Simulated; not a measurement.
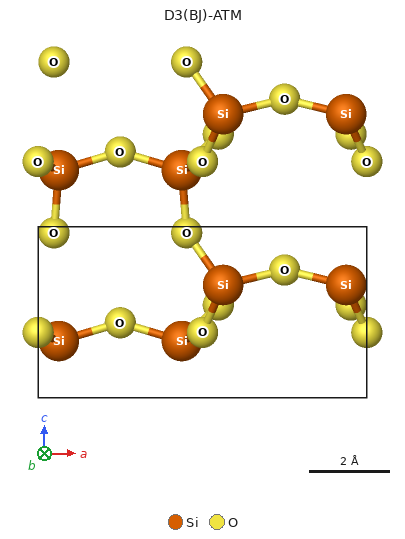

A crystal of SiO₂ (set up in Ama2), relaxed (cell and atoms) with several dispersion corrections. The picture shows the result with D3(BJ)-ATM. The picture is a ball-and-stick view of the cell of the calculation, repeated 1 × 1 × 2 with one cell outlined, seen along the b axis.

Computed with an electronic-structure code: PBEsol, built-in PAW. Settings: plane-wave cutoff 420 eV; k-point mesh 4 × 6 × 6; occupations fermi-dirac; smearing width 0.05 eV; no spin polarisation; cell and atoms relaxed; force threshold 0.01 eV/Å.

```json
{"dispersion correction": "D4", "volume (Å³/atom)": "?", "a (Å)": "?", "b (Å)": "?"}
{"dispersion correction": "D3(BJ)-ATM", "volume (Å³/atom)": "14.732", "a (Å)": "8.242", "b (Å)": "5.009"}
{"dispersion correction": "D3(BJ)", "volume (Å³/atom)": "14.668", "a (Å)": "8.233", "b (Å)": "5.002"}
{"dispersion correction": "none", "volume (Å³/atom)": "15.341", "a (Å)": "8.329", "b (Å)": "5.076"}
```

Q: Fill in the missing row.

A: With D4 the volume falls between D3(BJ)-ATM (14.732) and none (15.341). The calculation gives 14.878 Å³/atom (a = 8.262 Å, b = 5.026 Å). In order of volume: D3(BJ) < D3(BJ)-ATM < D4 < none; the spread is 4.6 %.

Each member starts from this one structure; whether another phase lies lower wasn't checked.

Time and hardware: 4 timed runs behind this (inputs of 12 atoms) needed 47 to 78 s of wall time each, on 4 threads of Arm Neoverse V2. For example: PBEsol cell relaxation, 47 s; PBEsol+D4 cell relaxation, 56 s; PBEsol+D3(BJ) cell relaxation, 70 s. Each time covers all that its run computed. The hosts were shared with other jobs. The program was a development build.
